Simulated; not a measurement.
MoSe$_{2}$ (slab)

```yaml
crystal:
  lattice:
    - [3.28221, 0.00000, 0.00000]
    - [-1.64111, 2.84248, 0.00000]
    - [0.00000, 0.00000, 32.68319]
  atoms:
    - { symbol: Se, position: [0.33333, 0.66667, 0.44874] }
    - { symbol: Mo, position: [0.00000, 0.00000, 0.49999] }
    - { symbol: Se, position: [0.33333, 0.66667, 0.55124] }
```

Computed without spin polarisation.

Computed with DFT r2SCAN, scalar-relativistic, plane waves, PAW.

Core electrons are frozen (PAW), and the valence fields are smoothed inside the atomic spheres.

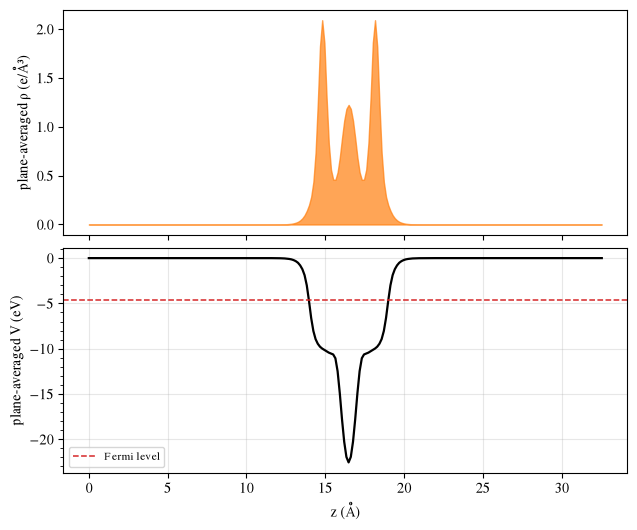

Figure 1. Plane average of the electrostatic potential (local pseudopotential plus Hartree) felt by an electron and of the valence electron density across the slab.

**How far above the Fermi level of the calculation is the vacuum level?**

4.7 eV. The slab has a gap, so the Fermi level lies inside it and this isn't a work function in the metallic sense.

**What are the slab's thickness and the vacuum gap?**

The outermost nuclei are 3.4 Å apart, in 3 atomic planes; the empty part of the cell is 29.3 Å wide.

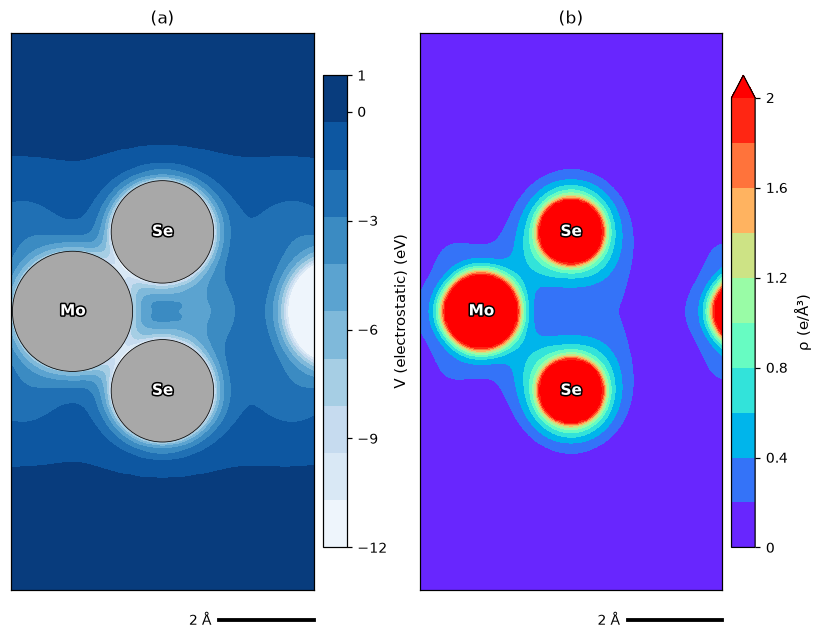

Figure 2. (a) electrostatic potential energy of an electron; (b) valence electron density on the (110) plane of the calculation cell, a cut from vacuum to vacuum. Grey discs cover the atomic cores in the potential map.

**What does the map show?**

The section cuts through Se and Mo sites.
Mo–Se (2.53 Å): ρ at the midpoint is about 0.54 e/Å³.
The density dies away to nearly zero in the vacuum.
Outside the cores the potential energy rises away from the atoms and is highest in the vacuum; its zero is arbitrary.

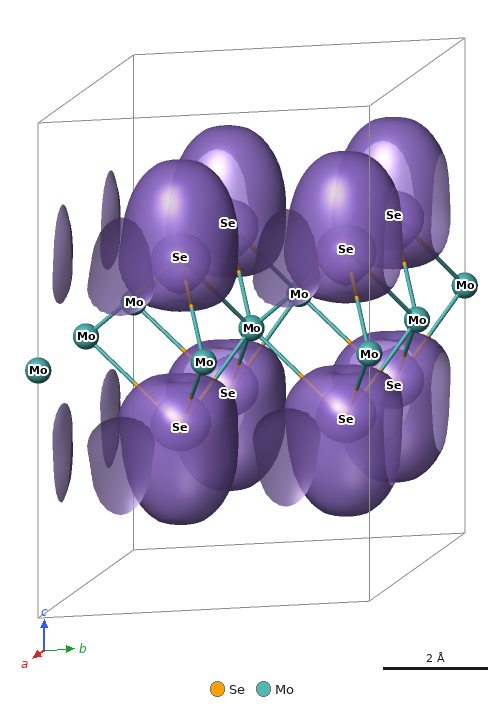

Figure 3. Isosurface of the ELF at 0.65 (purple), seen slightly off an axis. Core shells and regions of very low density are left out. Sticks mark near contacts.

**What do the ELF domains correspond to?**

At this value the surface marks out two regions wrapped around Se (the valence shell of each), counted in one cell of 3 atoms. Counts are for one cell; the picture repeats the cell along the surface.


Mo–Se (2.53 Å): the ELF is about 0.50 at the midpoint.

The r2SCAN single point behind this (3 atoms in its input) took 9.7 s of wall time on 2 threads of AMD EPYC 9R45 (Zen 5), with a peak memory of 1.1 GiB. The command was `dft run input.yaml --threads 2 --pin off --max-ram 5120MiB --backend cpu --events-out ev --progress --plain --runs-dir out`. The host was shared, and the program was a development build.
